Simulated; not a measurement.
A series of calculations on Ge

Part 1: Vibrations

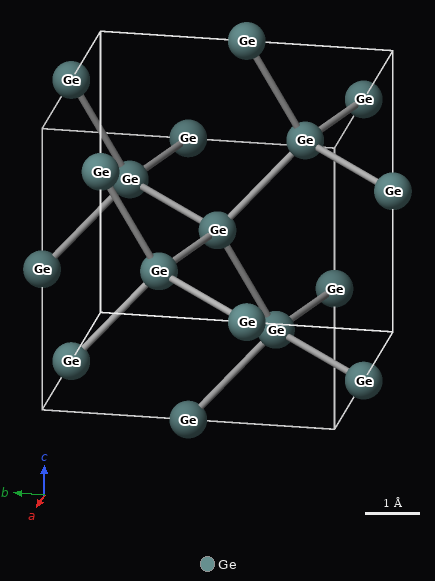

Lattice vibrations of a crystal of Ge relaxed at 3 GPa, space group Fd-3m (No. 227), at the zone centre. The picture is a ball-and-stick view of the conventional cell (4 times the calculation's cell), seen from a free direction. Lengths and directions refer to the drawn axes.

Level of theory: DFT LDA, scalar-relativistic, plane waves, PAW. Settings: plane-wave cutoff 420 eV; k-point mesh 14 × 14 × 14; occupations fermi dirac; smearing width 0.15 eV; target pressure 3 GPa; no spin polarisation.

Frequencies are those without the non-analytic (LO–TO) term.

List the optical modes.

Answer. The calculation's cell holds 2 atoms, so there are 3 optical modes, in 1 level. The optical modes span T₂g. No level is unstable.

```json
{"level": "1", "symmetry": "T₂g", "frequency (cm⁻¹)": "301", "activity": "Raman-active"}
```

The modes drawn as arrows (one member of each degenerate set):

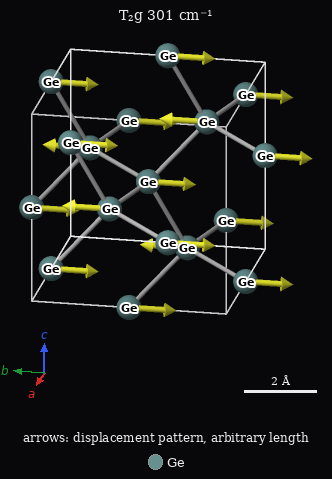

Part 2: One mode

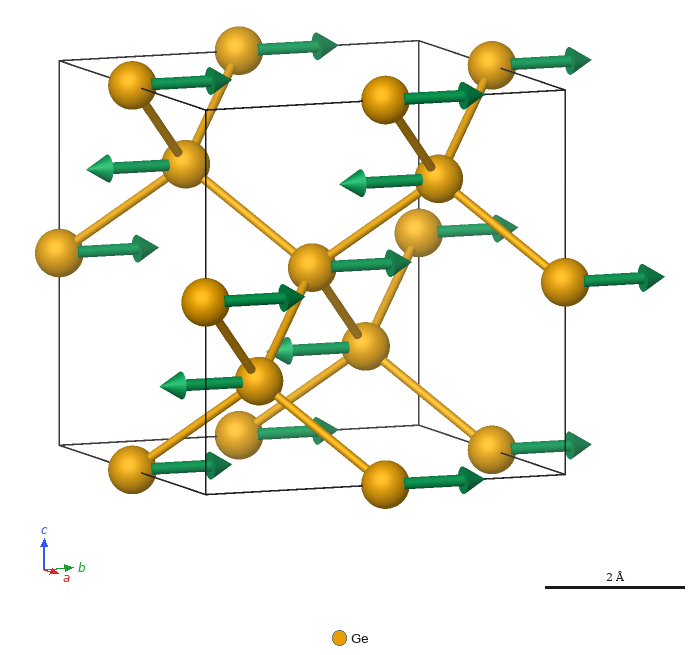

One vibrational mode of solid Ge at the zone centre. The green arrows give the relative displacements of the atoms. A ball-and-stick model of the conventional cell (4 times the calculation's cell), seen slightly off an axis. Lengths and directions refer to the drawn axes.

Theory: DFT LDA, scalar-relativistic, plane waves, PAW.

Input file:
```yaml
crystal:
  lattice:
    - [0.0, 2.8118106236, 2.8118106236]
    - [2.8118106236, 0.0, 2.8118106236]
    - [2.8118106236, 2.8118106236, 0.0]
  atoms:
    - { symbol: Ge, position: [0.5, 0.5, 0.5] }
    - { symbol: Ge, position: [0.75, 0.75, 0.75] }
basis:
  ecutwfc: 420
kpoints:
  mp_grid: { grid: [14, 14, 14] }
hamiltonian:
  xc: lda
scf:
  occupations: { method: fermi_dirac, width: 0.15 }
output:
  eigenvalues: true
phonons:
  method: dfpt
  eigenvectors: true
```

Launched with:
```bash
dft run input.yaml --threads 1 --pin off --max-ram 3072MiB --backend cpu --events-out ev --progress --plain --runs-dir out
```

The frequencies depend somewhat on the k-mesh and the smearing.

Describe the mode and give its frequency.

Answer. This is the T₂g mode (triply degenerate; one member of the set is drawn) at 35.6 meV, the only optical level, Raman-active by symmetry. All motion is along b; atoms of one kind move against one another, with no net shift of their sublattice.

Part 3: One mode

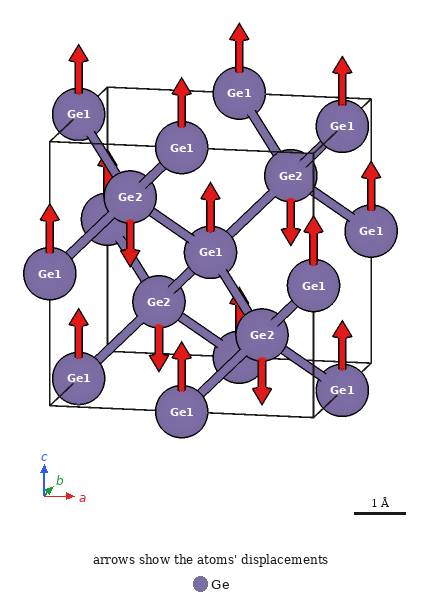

One vibrational mode of solid Ge relaxed at 15 GPa at the zone centre. Displacements are drawn as red arrows; their common scale and sign are arbitrary. A ball-and-stick model of the conventional cell (4 times the calculation's cell), seen slightly off an axis. Lengths and directions refer to the drawn axes.

All numbers below come from an electronic-structure code, DFT LDA, scalar-relativistic, plane waves, PAW.

Input file:
```yaml
crystal:
  lattice:
    - [0.0, 2.6765734125, 2.6765734125]
    - [2.6765734125, 0.0, 2.6765734125]
    - [2.6765734125, 2.6765734125, 0.0]
  atoms:
    - { symbol: Ge, position: [0.5, 0.5, 0.5] }
    - { symbol: Ge, position: [0.75, 0.75, 0.75] }
basis:
  ecutwfc: 420
kpoints:
  mp_grid: { grid: [12, 12, 12] }
hamiltonian:
  xc: lda
scf:
  occupations: { method: gaussian, width: 0.01 }
output:
  eigenvalues: true
phonons:
  method: dfpt
  eigenvectors: true
```

Launched with:
```bash
dft run input.yaml --threads 1 --pin off --max-ram 3072MiB --backend cpu --events-out ev --progress --plain --runs-dir out
```

Frequencies are those without the non-analytic (LO–TO) term.

Q: Describe the mode and give its frequency.

A: This is the T₂g mode (triply degenerate; one member of the set is drawn) at 10.3 THz, the only optical level, Raman-active by symmetry. All motion is along c; atoms of one kind move against one another, with no net shift of their sublattice.

Part 4: Softest mode

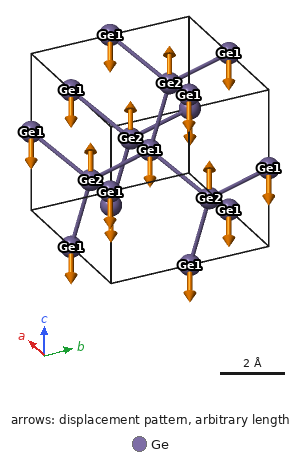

The lowest optical mode of solid Ge at 0.98 times its rest volume, space group Fd-3m (No. 227), at the zone centre. Displacements are drawn as orange arrows; their common scale and sign are arbitrary. A ball-and-stick model of the conventional cell (4 times the calculation's cell), seen from a free direction. Lengths and directions refer to the drawn axes.

Method: DFT LDA, scalar-relativistic, plane waves, PAW. Settings: plane-wave cutoff 420 eV; k-point mesh 14 × 14 × 14; occupations fermi dirac; smearing width 0.15 eV; no spin polarisation.

Frequencies are those without the non-analytic (LO–TO) term.

Is this crystal at a minimum with respect to the drawn distortion?

Yes: this softest mode has a real frequency, and so have all others here. That speaks for this wave vector alone: the rest of the zone isn't judged here. This is the T₂g mode (triply degenerate; one member of the set is drawn) at 294 cm⁻¹, the only optical level, Raman-active by symmetry. All motion is along c; atoms of one kind move against one another, with no net shift of their sublattice.

Cost: 4 timed runs behind this (LDA phonon) took 18 to 29 s of wall time each, on one thread of AMD EPYC 7R43 (Zen 3). The hosts were shared, and the program was a development build.
